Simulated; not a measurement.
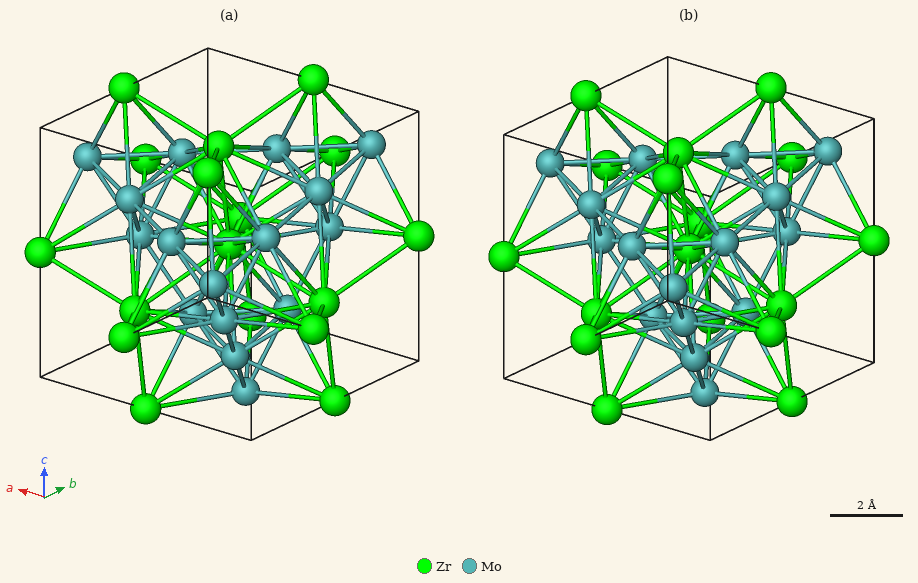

Left: a symmetric starting cell of ZrMo$_{2}$. Right: the same structure after one change, at the same scale. Style: ball-and-stick. Shown: the conventional cell (4 times the calculation's cell), from a free direction. Lengths and directions refer to the drawn axes.

These are results of DFT PBE, scalar-relativistic, plane waves, PAW, not measurements. (plane-wave cutoff 420 eV; k-point mesh 8 × 8 × 8; occupations gaussian; smearing width 0.1 eV; no spin polarisation)

Q: What distinguishes the right structure from the left one?

A: All lengths are scaled by −2.2 % (volume −6.5 %), the atoms keeping their fractional coordinates. No relaxation follows. The starting cell wasn't computed here and needn't be at equilibrium, so the pressure needn't be due to the change alone.

Q: What does the change do?

A: The pressure is 17.4 GPa (not all of it need come from the change, since the unchanged cell can be under pressure at this level too). All forces vanish by symmetry. Near-neighbour distances before and after: Zr–Zr 3.282 → 3.209 Å, Mo–Zr 3.143 → 3.073 Å, Mo–Mo 2.680 → 2.620 Å. The space group stays Fd-3m (No. 227).

The PBE single point behind this (6 atoms in its input) took 12 s on one thread (processor not recorded). The program was a development build.
